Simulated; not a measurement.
**MoS$_{2}$: geometry relaxation**

System: MoS$_{2}$ (slab, 3 atoms in the cell).
Method: DFT PBE+D3(BJ), scalar-relativistic, plane waves, PAW, no spin polarisation.

The structure derives from an entry of the Crystallography Open Database. Figures and captions count atoms from 1; the log counts them from 0 in places.

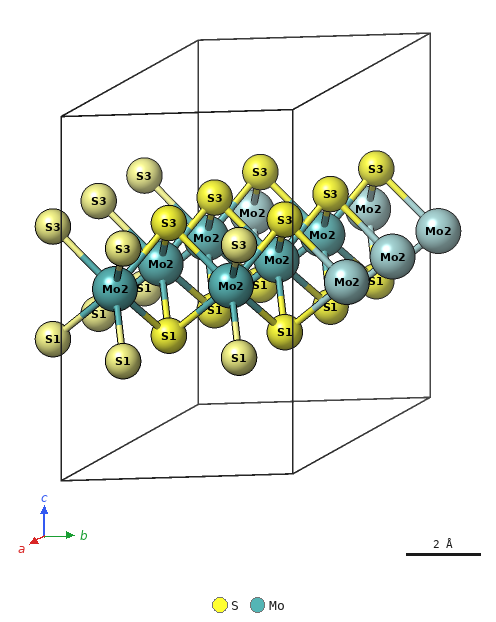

The input geometry (ball-and-stick view of the 3 × 2 repeat of the cell, with the vacuum cut short, seen slightly off an axis; neighbours outside the cell are drawn fainter; atoms are numbered from 1 in the order of the input).

The input:
```yaml
crystal:
  lattice:
    - [3.1794699326, 0.0, 0.0]
    - [-1.5897349663, 2.7316485438, 0.0]
    - [0.0, 0.0, 32.2630185773]
  atoms:
    - { symbol: S, position: [0.3333333333, 0.6666666667, 0.4514239523] }
    - { symbol: Mo, position: [0.6666666667, 0.3333333333, 0.5] }
    - { symbol: S, position: [0.3333333333, 0.6666666667, 0.5485760477] }
  periodic: [true, true, false]
basis:
  ecutwfc: 420
kpoints:
  mp_grid: { grid: [12, 12, 1] }
hamiltonian:
  xc: pbe
  dispersion: d3bj
scf:
  occupations: { method: gaussian, width: 0.02 }
output:
  forces: true
  stress: true
  eigenvalues: true
  write_density: true
  write_potential: true
  elf: true
  volumetric_format: npy
relax:
  adjacent_minimum: "off"
  f_tol: 0.003
  max_steps: 40
```

Run as:
```bash
dft run input.yaml --threads 1 --pin off --max-ram 2560MiB --backend cpu --events-out ev --progress --plain --runs-dir out
```

The program's output:
```
Warning: output.stress: scf.convergence.dr2_threshold = 9e-9 eV (the default of a walk held to its f_tol) is looser than the 3e-10 eV advised for a printed stress (1e-10 eV for each atom of the cell: 3). What an SCF threshold leaves in a stress goes as its square root, and in the free energy as the threshold itself, and one threshold admits the most on a small cell: of the crystals measured, under no hybrid functional and no lock of the moments, on runs that ended without the residual-converged pass, on stresses that held no estimate of that error, the worst erred by over 100 MPa in a component at 1e-7 eV an atom and by under 5 at 1e-10. Every solve of this run answers to scf.convergence.dr2_threshold, and the tensor of one is reported: a single SCF on the reported geometry and on this run's grids (its basis.xc_grid and basis.ecutrho_ratio typed), with scf.convergence.dr2_threshold at 3e-10 eV or tighter, prints it and tightens no other solve. Else set scf.convergence.dr2_threshold to 3e-10 eV or tighter. The threshold is an SCF's pass mark: one that does not reach it within its budget of iterations ends unconverged, or closes short of it on a stop that the run arms, and scf.convergence.dr2_threshold's page says what that costs each kind of run
Engine: dft, x86_64-unknown-linux-gnu
Pseudopotentials: kind: paw
Pseudopotential: S, paw, valence charge 6, recommended cutoff 420 eV (normal), S.paw
Pseudopotential: Mo, paw, valence charge 14, recommended cutoff 420 eV (normal), Mo.paw
Functional definition: PBE
  parameter kappa = 0.804
  parameter beta = 0.06672455060314922
  exchange = pbe_x(kappa = kappa, mu = beta*pi^2/3)
  correlation = pbe_c(beta = beta)
Crystal: 3 atoms, lattice volume = 280.211 Å³
Basis set: ecut = 420 eV, 5455 PW (Γ), exchange–correlation on 48×48×432 points (8 copies of the dense FFT grid, shifted against one another)
Bands: 17, of which v1, the nominal top of the filled ones, is band 13 counted from 1 (12 counted from 0)
Symmetry: 4 space group operations
Space group: Amm2 (ITA 38), of the structure as read, at distance tolerance 6.5e-5 Å
k-points: 43 of 144 (time reversal used)
Non-local potential: S, projectors of the file, l = 0: 2, l = 1: 2, l = 2: 2
Non-local potential: Mo, projectors of the file, l = 0: 3, l = 1: 2, l = 2: 2, l = 3: 1
PAW form: soft (Blöchl's): semilocal exchange-correlation on the pseudo side does not see the compensation charge
PAW one-centre angular grid: S, 110 points (default); XC on 64 Gauss nodes
PAW one-centre angular grid: Mo, 590 points (default); XC on 64 Gauss nodes
Initial density: superposition of atomic densities (neutral atoms: chi_scale 0, normalization atom), corrected by the library's trained network
Initial wavefunctions: pseudopotential atomic-orbital guess
Functional: x = pbe(κ = 0.804, μ = 0.2195149727645171), c = pbe(β = 0.06672455060314922)
SCF iter   1: F=—  HF=-6763.752384 eV  |F-HF|=—  |Δ(HF+E_count)|=         —  Δρ=2.39e-3  dr2=5.35e-3  ethr=1.77e-3  ⟨swp⟩=16.6  Hψ=7926  notcnv=0
preconditioner: auto → Resta (q_TF=auto, 1.836 Å⁻¹)  ε∞=2.4  [insulator: Δε(μ)=1.737 eV  Ē_g=8.063 eV  σ=0.020 eV  W_gap=1.00  n_scr=18 (ndim 8)  ℏωp=9.4 eV  f_vac=0.780  D(μ)=0.00/eV (n_scr^D=0)  ε∞_Penn≈2.4  vacuum switching on, ρ_ref=4.7e-3 e/Å³]
SCF iter   2: F=—  HF=-6763.758705 eV  |F-HF|=—  |Δ(HF+E_count)|=   6.32e-3  Δρ=1.39e-3  dr2=3.05e-3  ethr=2.06e-5  ⟨swp⟩=3.7  Hψ=2399  notcnv=0
SCF iter   3: F=—  HF=-6763.761236 eV  |F-HF|=—  |Δ(HF+E_count)|=   2.53e-3  Δρ=9.27e-4  dr2=3.99e-3  ethr=1.17e-5  ⟨swp⟩=3.5  Hψ=1683  notcnv=0
SCF iter   4: F=—  HF=-6763.761415 eV  |F-HF|=—  |Δ(HF+E_count)|=   1.79e-4  Δρ=6.11e-5  dr2=8.36e-6  ethr=1.17e-5  ⟨swp⟩=2.5  Hψ=1207  notcnv=0
SCF iter   5: F=—  HF=-6763.761417 eV  |F-HF|=—  |Δ(HF+E_count)|=   1.87e-6  Δρ=3.44e-5  dr2=3.86e-6  ethr=3.22e-8  ⟨swp⟩=4.3  Hψ=1983  notcnv=0
SCF iter   6: F=—  HF=-6763.761419 eV  |F-HF|=—  |Δ(HF+E_count)|=   2.25e-6  Δρ=9.24e-6  dr2=4.71e-7  ethr=1.48e-8  ⟨swp⟩=3.2  Hψ=1421  notcnv=0
SCF iter   7: F=-6763.761419 eV  HF=-6763.761419 eV  |F-HF|=4.21e-9  |Δ(HF+E_count)|=   1.63e-7  Δρ=2.35e-6  dr2=1.76e-8  ethr=8.65e-10  ⟨swp⟩=18.3  Hψ=8415  notcnv=0
SCF 1 converged in 7 iterations: F = -6763.761419 eV  dr2 = 1.76e-8
  greatest PAW one-centre occupation: 0.998 electrons in one spin orbital (limit 2), on the Mo atom at site 1 (counted from 0), in its partial waves of l = 0
relax step   1: F+E_penalty+E_count = -6763.76141942 eV  Δ(F+E_penalty+E_count) = +0.000e0 eV  max|allowed force component| = 7.667e-2 eV/Å  Δτ_max = 0.0000 Å  (7 SCF iters, dr2 threshold 2.25e-7 eV, accepted)
Initial density: handed on by an earlier stage of this run
Initial wavefunctions: those handed on with the density
iter 1 solved again at ethr=7.73e-7 eV; its pass at ethr=3.10e-3 eV (dr2=2.01e-4 eV) is discarded
SCF iter   1: F=—  HF=-6763.761782 eV  |F-HF|=—  |Δ(HF+E_count)|=         —  Δρ=2.32e-4  dr2=2.03e-4  ethr=7.73e-7  ⟨swp⟩=3.1  Hψ=3236  notcnv=0
preconditioner: auto → Resta (q_TF=auto, 1.836 Å⁻¹)  ε∞=2.4  [insulator: Δε(μ)=1.724 eV  Ē_g=8.094 eV  σ=0.020 eV  W_gap=1.00  n_scr=18 (ndim 8)  ℏωp=9.4 eV  f_vac=0.781  D(μ)=0.00/eV (n_scr^D=0)  ε∞_Penn≈2.4  vacuum switching on, ρ_ref=4.8e-3 e/Å³]
SCF iter   2: F=—  HF=-6763.761762 eV  |F-HF|=—  |Δ(HF+E_count)|=   1.96e-5  Δρ=1.70e-4  dr2=1.89e-4  ethr=7.73e-7  ⟨swp⟩=2.6  Hψ=1233  notcnv=0
SCF iter   3: F=—  HF=-6763.761737 eV  |F-HF|=—  |Δ(HF+E_count)|=   2.51e-5  Δρ=8.36e-5  dr2=1.82e-5  ethr=7.27e-7  ⟨swp⟩=2.9  Hψ=1108  notcnv=0
SCF iter   4: F=—  HF=-6763.761734 eV  |F-HF|=—  |Δ(HF+E_count)|=   2.53e-6  Δρ=1.94e-5  dr2=8.63e-7  ethr=6.99e-8  ⟨swp⟩=3.3  Hψ=1460  notcnv=0
SCF iter   5: F=-6763.761734 eV  HF=-6763.761734 eV  |F-HF|=9.70e-10  |Δ(HF+E_count)|=   4.80e-8  Δρ=4.25e-6  dr2=3.52e-8  ethr=1.41e-9  ⟨swp⟩=19.0  Hψ=8737  notcnv=0
SCF 2 converged in 5 iterations: F = -6763.761734 eV  dr2 = 3.52e-8
relax step   2: F+E_penalty+E_count = -6763.76173424 eV  Δ(F+E_penalty+E_count) = -3.148e-4 eV  max|allowed force component| = 3.451e-2 eV/Å  Δτ_max = 0.0060 Å  (5 SCF iters, dr2 threshold 3.67e-7 eV, accepted)
SCF iter   1: F=—  HF=-6763.761819 eV  |F-HF|=—  |Δ(HF+E_count)|=         —  Δρ=6.64e-5  dr2=1.81e-5  ethr=6.78e-7  ⟨swp⟩=3.0  Hψ=2210  notcnv=0
preconditioner: auto → Resta (q_TF=auto, 1.836 Å⁻¹)  ε∞=2.4  [insulator: Δε(μ)=1.730 eV  Ē_g=8.090 eV  σ=0.020 eV  W_gap=1.00  n_scr=18 (ndim 8)  ℏωp=9.4 eV  f_vac=0.781  D(μ)=0.00/eV (n_scr^D=0)  ε∞_Penn≈2.4  vacuum switching on, ρ_ref=4.7e-3 e/Å³]
SCF iter   2: F=—  HF=-6763.761800 eV  |F-HF|=—  |Δ(HF+E_count)|=   1.91e-5  Δρ=5.15e-5  dr2=1.81e-5  ethr=6.95e-8  ⟨swp⟩=3.4  Hψ=1852  notcnv=0
SCF iter   3: F=—  HF=-6763.761798 eV  |F-HF|=—  |Δ(HF+E_count)|=   2.47e-6  Δρ=2.15e-5  dr2=1.62e-6  ethr=6.95e-8  ⟨swp⟩=2.8  Hψ=1073  notcnv=0
SCF iter   4: F=—  HF=-6763.761797 eV  |F-HF|=—  |Δ(HF+E_count)|=   2.22e-7  Δρ=5.36e-6  dr2=8.52e-8  ethr=6.22e-9  ⟨swp⟩=2.9  Hψ=1366  notcnv=0
SCF iter   5: F=-6763.761797 eV  HF=-6763.761797 eV  |F-HF|=6.45e-10  |Δ(HF+E_count)|=   7.39e-9  Δρ=1.24e-6  dr2=2.33e-9  ethr=2.86e-10  ⟨swp⟩=16.9  Hψ=7977  notcnv=0
SCF 3 converged in 5 iterations: F = -6763.761797 eV  dr2 = 2.33e-9
relax step   3: F+E_penalty+E_count = -6763.76179729 eV  Δ(F+E_penalty+E_count) = -6.306e-5 eV  max|allowed force component| = 2.317e-3 eV/Å  Δτ_max = 0.0018 Å  (5 SCF iters, accepted)
```

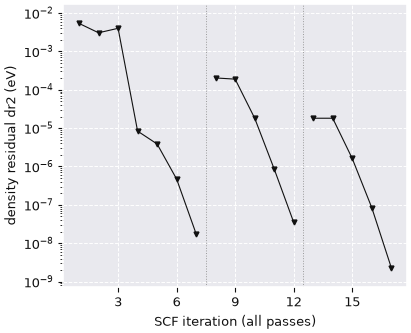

Convergence of the self-consistent field: density residual dr2 against the SCF iteration. The dotted lines part the SCF passes of the relaxation: geometry steps, rejected trials and re-solves on a re-selected basis. The passes take 7, 5 and 5 iterations.

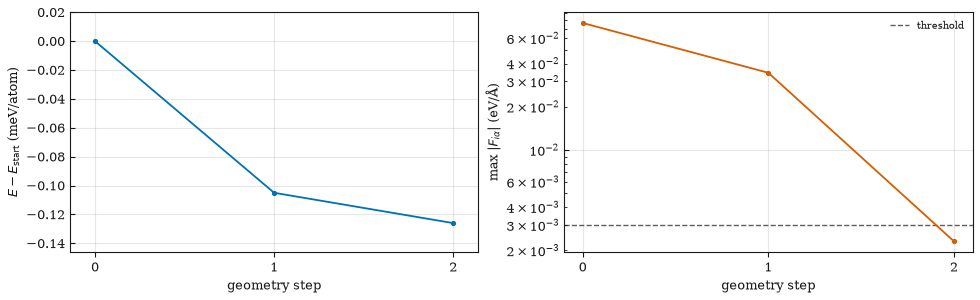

Progress of the relaxation, step by step (the first geometry is step 0 here and step 1 in the log). The largest moves, 0.004 Å, are those of S1 and S3. Largest moves by element: S 0.004 Å, Mo 0.002 Å. The cell stays as it was. The energy falls by 0.1 meV per atom in 2 geometry steps. The largest force component goes from 0.077 to 0.0023 eV/Å. (Atoms are counted from 1 in the order of the input.)

```
SCF converged after 5 iterations
Free energy (F): -6763.761797 eV
Harris-Foulkes:  -6763.761797 eV  (|F-HF|=6.45e-10)
Internal energy: -6763.761797 eV  (E = F + TS)
E sigma→0 (E₀):  -6763.761797 eV
Fermi energy:    -5.076326 eV
--- Per-component energies (eV) ---
  E_band       = -576.055166
  E_kinetic    = 655.811909
  E_local      = -48534.535539  (includes V_loc(G=0)·N_el)
  E_nonlocal   = 199.116035
  E_hartree    = 23830.846971
  E_xc         = -378.374156
  E_vxc        = -404.800877  (∫ρ·V_xc dr)
  E_paw        = -4401.527077  (= ΣΔE_a)
  E_vpaw       = -153.336873  (= ΣTr[D̂ρ^β])
  E_aug_tail   = 0.000041  (compensation charges beyond the density's cutoff)
  E_ewald      = 21865.850115
  E_disp       = -0.950097  (pairwise vdW)
  E_smearing   = -0.000000  (= −TS)
  E_closure    = 0.000000  (closes the sum)
  Σ components = -6763.761797   (vs F -6763.761797, Δ=0.00e0)
--- Forces (eV/Å), atoms counted from 1 ---
  atom   1  S      0.00000000    -0.00115770    -0.00056033
  atom   2  Mo     0.00000000     0.00231768     0.00000000
  atom   3  S      0.00000000    -0.00115770     0.00056033
  max |Σ_I F_I| component: 2.28e-6 eV/Å
--- 2D stress c σ (N/m, compression-positive) ---
       -1.085993       0.000000       0.000000
        0.000000      -0.266238       0.000000
        0.000000       0.000000       0.000000
  P = ½ c Tr σ = -0.6761 N/m
--- Band table (eV; the first three rows and the last of 43) ---
  k-point 0: bands = ["-66.7808", "-40.9292", "-40.7105", "-40.6978", "-20.0691", "-18.7536", "-11.5807", "-8.5757", "-8.4893", "-7.7413", "-7.4386", "-7.3875", "-5.9692", "-3.1485", "-3.1038", "-2.9145", "-2.8442"]
  k-point 1: bands = ["-66.7780", "-40.9238", "-40.7251", "-40.7168", "-19.9635", "-18.7096", "-11.4607", "-8.7263", "-8.4654", "-8.2058", "-7.6085", "-7.0819", "-6.0143", "-3.2482", "-3.1330", "-3.0340", "-2.9638"]
  k-point 2: bands = ["-66.7706", "-40.9091", "-40.7991", "-40.7341", "-19.6633", "-18.5844", "-11.1602", "-9.2655", "-8.8522", "-8.1584", "-8.0073", "-7.0004", "-6.2315", "-3.5940", "-3.3166", "-3.3090", "-2.5436"]
  k-point 42: bands = ["-66.7412", "-41.0212", "-40.8666", "-40.8505", "-18.1937", "-17.9770", "-11.0600", "-10.8721", "-9.5310", "-9.1729", "-8.8747", "-7.5813", "-6.4249", "-3.7394", "-3.0964", "-2.8039", "-1.2814"]
--- Relaxed structure (3 steps of the walk, 3 accepted, 0 SCFs on fresh bases) ---
  F+E_penalty+E_count = -6763.76179729 eV   max|allowed force component| = 2.317e-3 eV/Å
  cell:  # Å, volume = 280.2106 Å³
    - [3.1794699326, 0.0, 0.0]
    - [-1.5897349663, 2.7316485438, 0.0]
    - [0.0, 0.0, 32.2630185773]
  atoms:
    - { symbol: S, position: [0.3331857924140614, 0.6663715848281231, 0.45155168725326095] }
    - { symbol: Mo, position: [0.6669617485218771, 0.3339234970437541, 0.5000000000000001] }
    - { symbol: S, position: [0.3331857924140614, 0.6663715848281231, 0.5484483127467392] }
```

Trajectory as extended XYZ (Å, eV, eV/Å), 3 frames, from step=1 to step=3:
```
3
Lattice="3.1795 0.0000 0.0000 -1.5897 2.7316 0.0000 0.0000 0.0000 32.2630" Properties=species:S:1:pos:R:3:forces:R:3 step=1 energy=-6763.76142
S     0.0000    1.8211   14.5643    0.0000  -0.0251   0.0767
Mo    1.5897    0.9105   16.1315    0.0000   0.0501   0.0000
S     0.0000    1.8211   17.6987    0.0000  -0.0251  -0.0767
3
Lattice="3.1795 0.0000 0.0000 -1.5897 2.7316 0.0000 0.0000 0.0000 32.2630" Properties=species:S:1:pos:R:3:forces:R:3 step=2 energy=-6763.76173
S     0.0000    1.8202   14.5702    0.0000   0.0021  -0.0345
Mo    1.5897    0.9124   16.1315    0.0000  -0.0042   0.0000
S     0.0000    1.8202   17.6928    0.0000   0.0021   0.0345
3
Lattice="3.1795 0.0000 0.0000 -1.5897 2.7316 0.0000 0.0000 0.0000 32.2630" Properties=species:S:1:pos:R:3:forces:R:3 step=3 energy=-6763.76180
S     0.0000    1.8203   14.5684    0.0000  -0.0012  -0.0006
Mo    1.5897    0.9122   16.1315    0.0000   0.0023   0.0000
S     0.0000    1.8203   17.6946    0.0000  -0.0012   0.0006
```

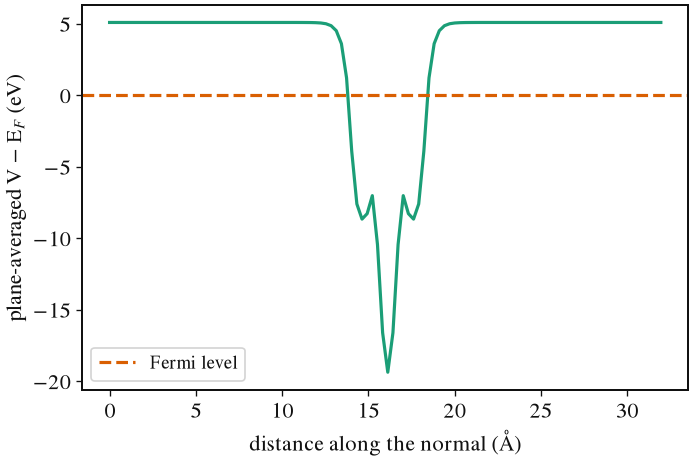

Plane average of the electrostatic potential energy of an electron across the cell, from the Fermi level. The vacuum level lies 5.08 eV above the Fermi level.

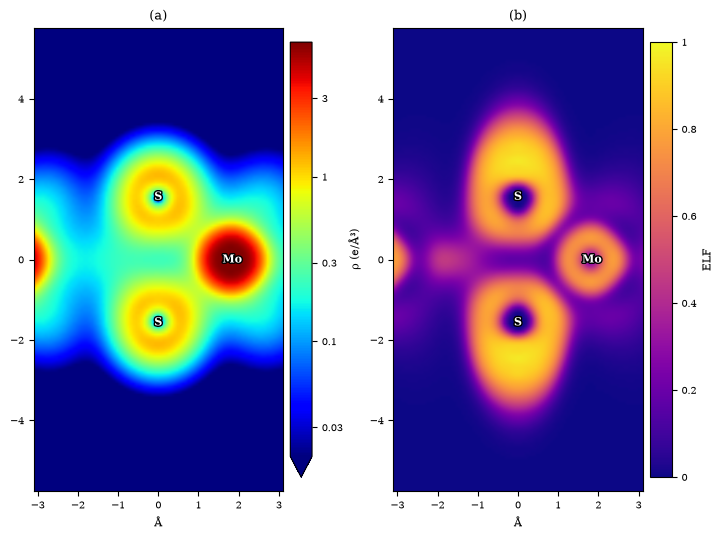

(a) valence charge density (pseudo); (b) ELF on the (110) plane of the calculation cell, a cut from vacuum to vacuum. The plane passes through S and Mo nuclei. Mo–S (2.41 Å): the density is about 0.61 e/Å³ at the midpoint; the ELF is about 0.45 at the midpoint. The density dies away to nearly zero in the vacuum. The strong features right at Mo lie inside the PAW spheres (semicore, d or f shells) and say nothing about bonding. The fields are those of the smooth PAW valence density.

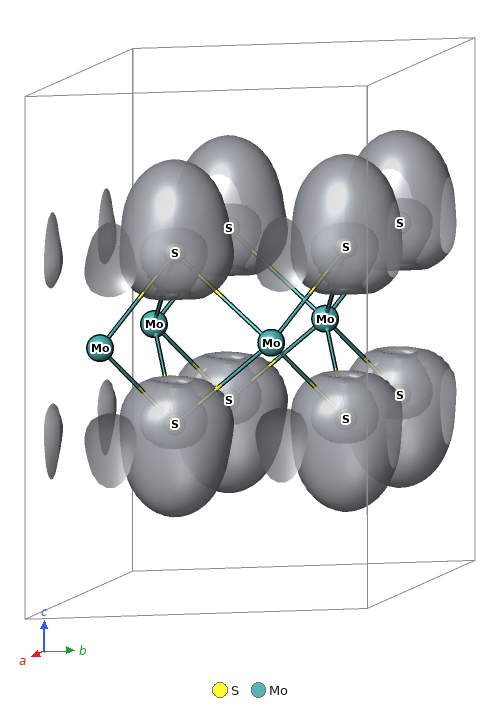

Isosurface of the electron localisation function at 0.75 (grey), seen slightly off an axis. Only the valence region is drawn (cores and ρ < 0.01 e/Å³ removed). Sticks mark near contacts. Counts are for one cell; the picture repeats the cell along the surface.  Values along some short contacts: Mo–S (2.40 Å): the ELF is about 0.45 at the midpoint.

Summary:

| quantity | value |
| --- | --- |
| outcome | converged |
| electrons treated | 26 |
| free energy | −6763.7618 eV |
| vacuum level above the Fermi level, top face | 5.08 eV |
| vacuum level above the Fermi level, bottom face | 5.08 eV |
| Fermi energy | −5.076 eV |
| gap on the k-point mesh | 1.73 eV |
| final volume | 280.21 Å³ |
| vacuum level above the Fermi level (upper face) | 5.08 eV |
| largest force (length of the vector) at the end | 0.002 eV/Å |
| hardware | 1 thread of Intel Xeon @ 2.90GHz (Ice Lake), 192 GiB of memory available, shared host |
| wall time | 58 s |
| peak memory | 0.61 GiB |

Notes:

The program warns: the SCF threshold is looser than advised for the printed stress.
